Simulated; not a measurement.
# Ag: one change and its effect

System: Ag (2 atoms in the cell).
Method of the first run: Kohn-Sham DFT of a periodic cell, PBE0, built-in PAW, no spin polarisation.

The structure derives from an entry of the Crystallography Open Database. Text and figures count atoms from 1; the logs count them from 0 in places.

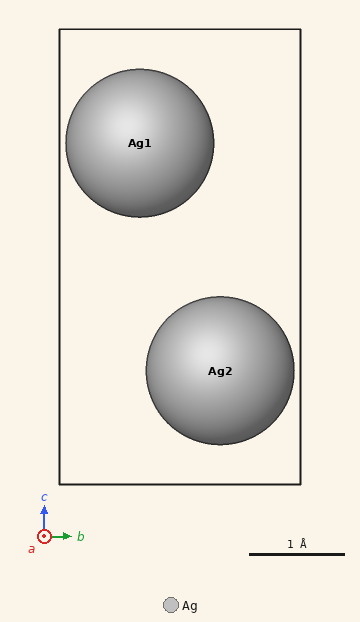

The starting structure (spheres-only view of the cell of the calculation, along the a axis; atoms are numbered from 1 in the order of the input). An atom can appear more than once, as a periodic image.

Input, the first run:
```yaml
crystal:
  lattice:
    - [2.93, 0.0, 0.0]
    - [-1.465, 2.5374544331, 0.0]
    - [0.0, 0.0, 4.79]
  atoms:
    - { symbol: Ag, position: [0.6666666667, 0.3333333333, 0.75] }
    - { symbol: Ag, position: [0.3333333333, 0.6666666667, 0.25] }
hamiltonian:
  xc: pbe0
  pseudopotentials: { kind: paw }
kpoints:
  mp_grid: { grid: [5, 5, 3] }
scf:
  occupations: { method: fermi_dirac, width: 0.05 }
output:
  forces: true
  stress: true
  eigenvalues: true
relax:
  f_tol: 0.01
  max_steps: 40
  cell: { stress_tol: 0.05 }
```

Hardware: 1 × NVIDIA H100 80GB HBM3, 2 threads of AMD EPYC (Zen 3), 396 GiB of memory available, shared host.

Output, shortened to warnings, some set-up lines, iterations and results (the first run):
```
Basis set: ecut = 420 eV, 701 PW (Γ), exchange–correlation on 40×40×72 points (8 copies of the dense FFT grid, shifted against one another)
Symmetry: 24 space group operations
k-points: 10 of 75
Initial density: superposition of atomic densities (neutral atoms: chi_scale 0, normalization atom), corrected by the library's trained network
[...]
SCF iter   1: F=—  HF=-15181.252128 eV  |F-HF|=—  |Δ(HF+E_count)|=         —  Δρ=2.16e-3  dr2=8.89e-4  ethr=1.77e-3  ⟨swp⟩=7.6  Hψ=896  notcnv=0
SCF iter   2: F=—  HF=-15181.252324 eV  |F-HF|=—  |Δ(HF+E_count)|=   1.96e-4  Δρ=6.22e-4  dr2=4.26e-5  ethr=1.12e-7  ⟨swp⟩=2.0  Hψ=1047  notcnv=0
SCF iter   3: F=—  HF=-15181.252395 eV  |F-HF|=—  |Δ(HF+E_count)|=   7.09e-5  Δρ=3.21e-4  dr2=8.75e-6  ethr=1.12e-7  ⟨swp⟩=3.0  Hψ=451  notcnv=0
SCF iter   4: F=—  HF=-15181.252423 eV  |F-HF|=—  |Δ(HF+E_count)|=   2.77e-5  Δρ=9.39e-5  dr2=7.59e-7  ethr=2.30e-8  ⟨swp⟩=3.0  Hψ=525  notcnv=0
SCF iter   5: F=—  HF=-15181.252425 eV  |F-HF|=—  |Δ(HF+E_count)|=   2.49e-6  Δρ=1.40e-5  dr2=1.64e-8  ethr=2.00e-9  ⟨swp⟩=3.0  Hψ=524  notcnv=0
[... 100 lines ...]
SCF 15 converged in 8 iterations: F = -15186.552076 eV  dr2 = 5.56e-12
SCF iter   1: F=—  HF=-15186.552076 eV  |F-HF|=—  |Δ(HF+E_count)|=         —  Δρ=5.04e-7  dr2=4.75e-11  ethr=3.33e-11  ⟨swp⟩=11.7  Hψ=756  notcnv=0
SCF iter   2: F=-15186.552076 eV  HF=-15186.552076 eV  |F-HF|=0.00e0  |Δ(HF+E_count)|=  3.64e-12  Δρ=1.67e-7  dr2=5.24e-12  ethr=1.00e-12  ⟨swp⟩=2.0  Hψ=422  notcnv=0
SCF 16 converged in 2 iterations: F = -15186.552076 eV  dr2 = 5.24e-12
relax step   5: F+E_penalty+E_count = -15186.55207595 eV  Δ(F+E_penalty+E_count) = +4.247e-4 eV  max|allowed force component| = 2.313e-17 eV/Å  Δτ_max = 0.0000 Å  P = +0.001 …
basis re-selected at this cell: Δ(F+E_penalty+E_count) = +4.247e-4 eV, ΔP = +0.002 GPa vs the last step (what re-selecting the basis moved, of the pressure what is left beyond the Pulay correction that the steps carried, after the strain that the cell walked since its last selection, with what the …
hybrid SCF converged: 2 outer / 10 inner (+0 warm-up), last move |dexx| = 2.31e-11 eV, tail = 1.46e-11 eV
Stability not checked: this state was not tested for a lower state beside it, because the functional holds exact exchange (a hybrid, or Hartree-Fock), whose exchange loop this test does not read (fock_operator; see scf.lower_state_search)
Free energy (F): -15186.552076 eV
Frozen-core exchange: fock
Harris-Foulkes:  -15186.552076 eV  (|F-HF|=0.00e0)
Internal energy: -15186.543079 eV  (E = F + TS)
E sigma→0 (E₀):  -15186.547577 eV
Entropy (-TS):   -0.008997 eV (-4.499 meV/atom)
Fermi energy:    17.254272 eV
--- Per-component energies (eV) ---
  E_band       = -604.521853
  E_kinetic    = 1057.369383
  E_local      = -4501.244890  (includes V_loc(G=0)·N_el)
  E_nonlocal   = 162.298368
  E_hartree    = 2048.281580
  E_xc         = -284.898294
  E_vxc        = -361.601083  (∫ρ·V_xc dr)
  E_exx        = -175.435523  (= α·E_x^exact, valence–valence)
  E_paw        = -7720.932862  (= ΣΔE_a)
  E_vpaw       = -707.036406  (= ΣTr[D̂ρ^β])
  E_aug_tail   = 0.000659  (compensation charges beyond the density's cutoff)
  E_ewald      = -5770.811218
  E_core_change = -1.170282  (= ΣΔE_core)
  E_smearing   = -0.008997  (= −TS)
  E_closure    = -0.000000  (closes the sum)
  Σ components = -15186.552076   (vs F -15186.552076, Δ=0.00e0)
--- Forces (eV/Å), atoms counted from 1 ---
  atom   1  Ag    -0.00000000     0.00000000     0.00000000
  atom   2  Ag     0.00000000    -0.00000000    -0.00000000
  max |Σ_I F_I| component: 3.47e-18 eV/Å
--- Stress (GPa, compression-positive) ---
        0.000768      -0.000000      -0.000000
       -0.000000       0.000768      -0.000000
       -0.000000      -0.000000       0.001261
  P = ⅓ Tr σ = 0.0009 GPa (0.009 kbar)
--- Relaxed structure (4 steps of the walk, 4 accepted, 1 SCFs on fresh bases) ---
  F+E_penalty+E_count = -15186.55207595 eV   max|allowed force component| = 2.313e-17 eV/Å   (the final SCF, on the basis selected at the relaxed cell)
  cell:  # Å, volume = 35.2149 Å³
[...]
```

The input of the second run differs as follows (lines with − go, lines with + come):
```diff
-  xc: pbe0
+  xc: b3lyp
```

Predict how the results change.

The total energies belong to different methods, so their difference says nothing on which is more stable or more accurate. The volume per atom goes from 17.61 to 18.76 Å³. The functional changes from PBE0 to b3lyp. On the same kind of shared host the second run took about 0.27 times as long.

Output, shortened to warnings, some set-up lines, iterations and results (the second run):
```
Basis set: ecut = 420 eV, 701 PW (Γ), exchange–correlation on 40×40×72 points (8 copies of the dense FFT grid, shifted against one another)
Symmetry: 24 space group operations
k-points: 10 of 75
Initial density: superposition of atomic densities (neutral atoms: chi_scale 0, normalization atom), corrected by the library's trained network
[...]
SCF iter   1: F=—  HF=-15202.724688 eV  |F-HF|=—  |Δ(HF+E_count)|=         —  Δρ=5.47e-3  dr2=8.22e-3  ethr=1.77e-3  ⟨swp⟩=7.8  Hψ=897  notcnv=0
SCF iter   2: F=—  HF=-15202.724551 eV  |F-HF|=—  |Δ(HF+E_count)|=   1.38e-4  Δρ=2.52e-3  dr2=1.02e-3  ethr=2.16e-5  ⟨swp⟩=3.1  Hψ=510  notcnv=0
SCF iter   3: F=—  HF=-15202.724905 eV  |F-HF|=—  |Δ(HF+E_count)|=   3.54e-4  Δρ=7.86e-4  dr2=1.59e-4  ethr=2.70e-6  ⟨swp⟩=3.0  Hψ=464  notcnv=0
SCF iter   4: F=—  HF=-15202.724915 eV  |F-HF|=—  |Δ(HF+E_count)|=   1.05e-5  Δρ=8.42e-5  dr2=1.03e-6  ethr=2.72e-9  ⟨swp⟩=2.3  Hψ=956  notcnv=0
SCF iter   5: F=—  HF=-15202.724916 eV  |F-HF|=—  |Δ(HF+E_count)|=   9.13e-7  Δρ=1.51e-5  dr2=6.12e-8  ethr=2.72e-9  ⟨swp⟩=3.0  Hψ=508  notcnv=0
[... 106 lines ...]
SCF iter   4: F=—  HF=-15207.834682 eV  |F-HF|=—  |Δ(HF+E_count)|=  1.27e-11  Δρ=3.77e-8  dr2=2.04e-11  ethr=1.00e-12  ⟨swp⟩=2.0  Hψ=422  notcnv=0
SCF iter   5: F=—  HF=-15207.834682 eV  |F-HF|=—  |Δ(HF+E_count)|=  2.47e-10  Δρ=2.99e-7  dr2=3.17e-11  ethr=1.00e-12  ⟨swp⟩=3.0  Hψ=442  notcnv=0
SCF iter   6: F=-15207.834682 eV  HF=-15207.834682 eV  |F-HF|=1.82e-12  |Δ(HF+E_count)|=  1.09e-11  Δρ=4.14e-8  dr2=8.99e-13  ethr=1.00e-12  ⟨swp⟩=2.2  Hψ=425  notcnv=0
SCF 16 converged in 6 iterations: F = -15207.834682 eV  dr2 = 8.99e-13
relax step   5: F+E_penalty+E_count = -15207.83468233 eV  Δ(F+E_penalty+E_count) = -1.197e-3 eV  max|allowed force component| = 1.850e-17 eV/Å  Δτ_max = 0.0000 Å  P = +0.016 …
basis re-selected at this cell: Δ(F+E_penalty+E_count) = -1.197e-3 eV, ΔP = -0.025 GPa vs the last step (what re-selecting the basis moved, of the pressure what is left beyond the Pulay correction that the steps carried, after the strain that the cell walked since its last selection, with what the …
hybrid SCF converged: 2 outer / 13 inner (+0 warm-up), last move |dexx| = 5.27e-10 eV, tail = 1.63e-11 eV
Stability not checked: this state was not tested for a lower state beside it, because the functional holds exact exchange (a hybrid, or Hartree-Fock), whose exchange loop this test does not read (fock_operator; see scf.lower_state_search)
Free energy (F): -15207.834682 eV
Frozen-core exchange: fock
Harris-Foulkes:  -15207.834682 eV  (|F-HF|=1.82e-12)
Internal energy: -15207.825685 eV  (E = F + TS)
E sigma→0 (E₀):  -15207.830184 eV
Entropy (-TS):   -0.008997 eV (-4.499 meV/atom)
Fermi energy:    16.131958 eV
--- Per-component energies (eV) ---
  E_band       = -618.584702
  E_kinetic    = 1057.266416
  E_local      = -4697.742460  (includes V_loc(G=0)·N_el)
  E_nonlocal   = 160.481341
  E_hartree    = 2125.492623
  E_xc         = -300.858165
  E_vxc        = -380.073489  (∫ρ·V_xc dr)
  E_exx        = -140.242635  (= α·E_x^exact, valence–valence)
  E_paw        = -7761.269455  (= ΣΔE_a)
  E_vpaw       = -729.017017  (= ΣTr[D̂ρ^β])
  E_aug_tail   = 0.000566  (compensation charges beyond the density's cutoff)
  E_ewald      = -5650.257097
  E_core_change = -0.696819  (= ΣΔE_core)
  E_smearing   = -0.008997  (= −TS)
  E_closure    = -0.000000  (closes the sum)
  Σ components = -15207.834682   (vs F -15207.834682, Δ=0.00e0)
--- Forces (eV/Å), atoms counted from 1 ---
  atom   1  Ag    -0.00000000     0.00000000     0.00000000
  atom   2  Ag     0.00000000    -0.00000000    -0.00000000
  max |Σ_I F_I| component: 1.16e-18 eV/Å
--- Stress (GPa, compression-positive) ---
        0.016744      -0.000000      -0.000000
       -0.000000       0.016744      -0.000000
       -0.000000      -0.000000       0.013738
  P = ⅓ Tr σ = 0.0157 GPa (0.157 kbar)
--- Relaxed structure (4 steps of the walk, 4 accepted, 1 SCFs on fresh bases) ---
  F+E_penalty+E_count = -15207.83468233 eV   max|allowed force component| = 1.850e-17 eV/Å   (the final SCF, on the basis selected at the relaxed cell)
  cell:  # Å, volume = 37.5162 Å³
[...]
```

The two runs side by side:

```tsv
quantity	the first run	the second run
outcome	converged	converged
free energy per atom (eV)	−7593.2760	−7603.9173
energy per atom, smearing taken to zero (eV)	−7593.2738	−7603.9151
gap on the mesh (eV)	0.00	0.00
pressure (GPa)	0.00	0.02
volume per atom (Å³)	17.61	18.76
largest force (eV/Å)	0.000	0.000
irreducible k-points	10	10
wall time (shared host)	83 s	23 s
```

For both runs: The k-point mesh may be coarse for a cell of this size, so the results may not be converged. For the second run: Points of doubt noted for this run: forces on files of another functional.
